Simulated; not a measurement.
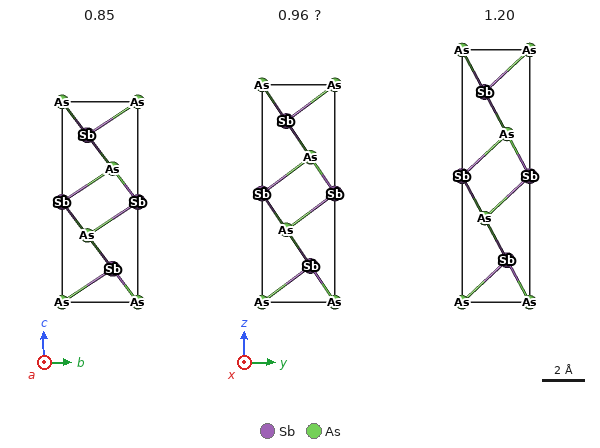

Energy scan for crystalline SbAs (R-3m), in which the ratio of the cell's length along z to its lengths across, counted as 1 for the reference, is changed at fixed volume (a c/a path), with the atoms kept at their fractional coordinates. x, y and z are the Cartesian axes of the input. The picture is a ball-and-stick view of the conventional cell (3 times the calculation's cell), repeated 1 × 1 × 1 with one cell outlined, seen along the a axis. Lengths and directions refer to the drawn axes.

All numbers below come from an electronic-structure code, DFT LDA, scalar-relativistic, plane waves, PAW. (plane-wave cutoff 420 eV; k-point mesh 18 × 18 × 18; occupations gaussian; smearing width 0.15 eV; no spin polarisation). Energies (free energies at the smearing named) are counted from the cell as listed in its source, which wasn't relaxed.

```
axial ratio over its reference value  ΔE (meV/atom)
                                0.85           −9.9
                                0.92          −19.1
                                0.96              ?
                                1.00            0.0
                                1.05           25.0
                                1.10           58.6
                                1.20          144.7
```

**Fill in the missing row.**

A straight line between the two neighbours gives −9.6 meV/atom. A cubic through the four nearest rows (0.85, 0.92, 1.00, 1.05) gives, with Lagrange weights, (−0.0686)(−9.9) + (0.5440)(−19.1) + (0.6600)(0.0) + (−0.1354)(25.0) = −13.1 meV/atom. The calculation gives −13.2 meV/atom, so the cubic is 0.1 meV/atom too high and the straight line 3.6 meV/atom too high, as the curve bends upwards here.

The whole profile:

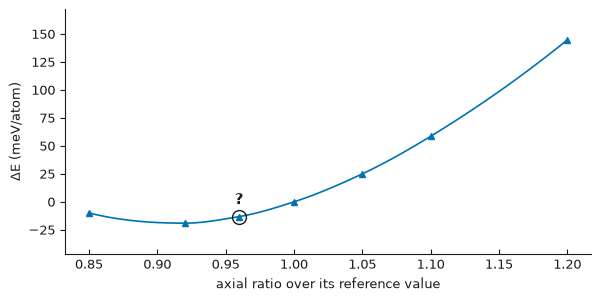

Timing: 7 of the runs behind this (LDA single point; inputs of 2 atoms) took 13 to 18 s of wall time each (median 14 s), on one thread (processor not recorded). The program was a development build.
